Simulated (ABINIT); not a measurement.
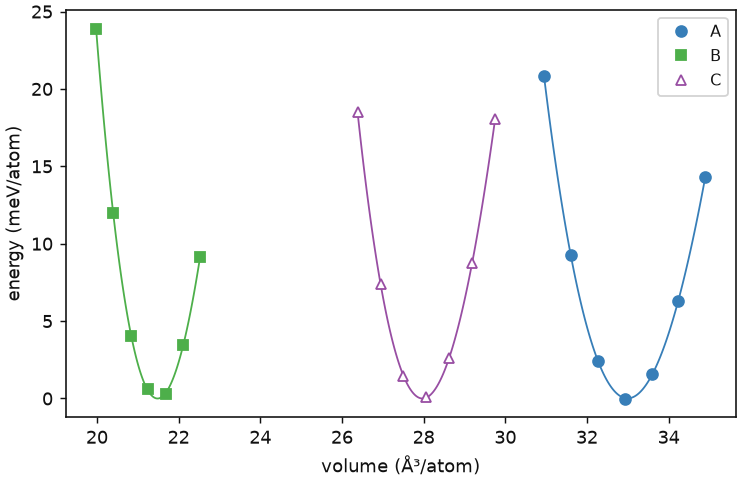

Plotted: energy against volume, with one curve for each compound, for BeTe, CdTe and HgSe (all in space group F-43m (No. 216)). The labels are replaced by letters.

Computed with ABINIT 10.8.3: plane-wave DFT, no spin polarisation; energies at scaled volumes of the given cell, shape and fractions fixed, counted from the fit's minimum, third-order Birch-Murnaghan fit. Level: LDA-PZ.

occupations Fermi–Dirac; smearing width 0.05 eV; potentials JTH PAW LDA v2.0.

Which letter stands for which compound?

Answer. A: CdTe; B: BeTe; C: HgSe.

Limits of the calculation: pressures at fixed basis lie under the slope of the energies; spin-orbit coupling left out, heavy elements (HgSe); the cutoff is too low for a sound stress, which is left out (CdTe, BeTe).

Cost: 3 timed runs behind this (LDA-PZ equation of state; inputs of 2 atoms) took 42 s to 2.5 min of wall time each, on one thread of various Arm Neoverse and Intel Xeon processors. Launch command: `abinit run.abi > log 2>&1`. The hosts were shared, so the times are rough.
